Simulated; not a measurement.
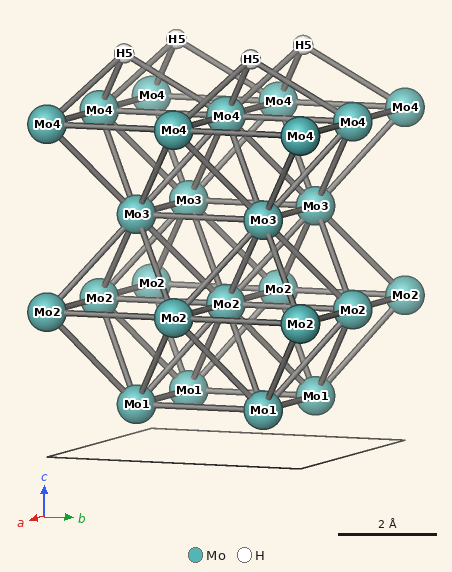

This is the input geometry for a constrained relaxation of a slab of composition Mo4H (cut from the Fm-3m phase). A ball-and-stick model of the 2 × 2 repeat of the cell, outlined in the plane, without the vacuum, seen slightly off an axis.

Case: H over the place (1/3, 1/3) of the surface cell, its height relaxed. The slab is the (1 0 0) face of Mo with H on it. 4 atoms are held fixed.

These are results of DFT PBEsol, scalar-relativistic, plane waves, PAW, not measurements.

Input
```yaml
crystal:
  lattice:
    - [2.8007049267, 0.0, 0.0]
    - [0.0, 2.8007049267, 0.0]
    - [0.0, 0.0, 24.9411923373]
  atoms:
    - { symbol: Mo, position: [0.5, 0.5, 0.34080167] }
    - { symbol: Mo, position: [0.0, 0.0, 0.4202043472] }
    - { symbol: Mo, position: [0.5, 0.5, 0.4974210122] }
    - { symbol: Mo, position: [0.0, 0.0, 0.5751683665] }
    - { symbol: H, position: [0.3333333333, 0.3333333333, 0.6272909749] }
basis:
  ecutwfc: 420
kpoints:
  mp_grid: { grid: [10, 10, 1] }
hamiltonian:
  xc: pbesol
scf:
  occupations: { method: gaussian, width: 0.1 }
output:
  forces: true
  eigenvalues: true
relax:
  adjacent_minimum: "off"
  f_tol: 0.02
  max_steps: 25
  constraints: [{ sites: [0, 1, 2, 3] }, { site: 4, fix: xy }]
efield:
  axis: 3
  dipole_correction: true
```

What does the optimiser find from here?

Answer. The energy falls by 28.3 meV per cell of the calculation in 3 geometry steps. The largest force component left free by the constraints goes from 0.51 to 0.00037 eV/Å. The atom that moves furthest is H5 (0.11 Å along the normal (−c)). Mo stays in place. The cell doesn't change. Some distances before and after: Mo4–H5 1.853 → 1.779 Å, Mo4–H5 (another image) 2.459 → 2.404 Å. The run took about 70 core-seconds on a shared host.

After the run, drawn alike:

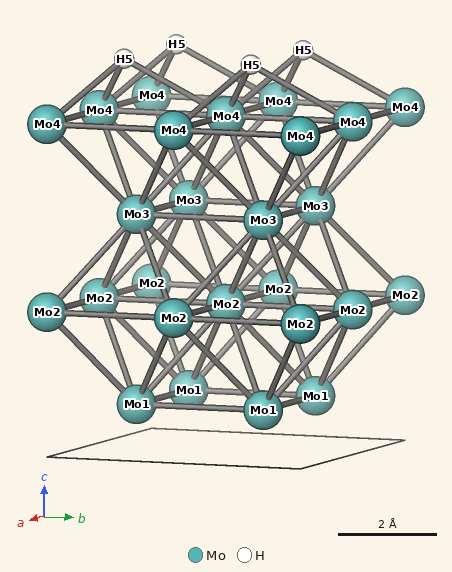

Limits of the set-up: the periodic images lie only 2.8 Å apart, so the values are limited by the cell's size.
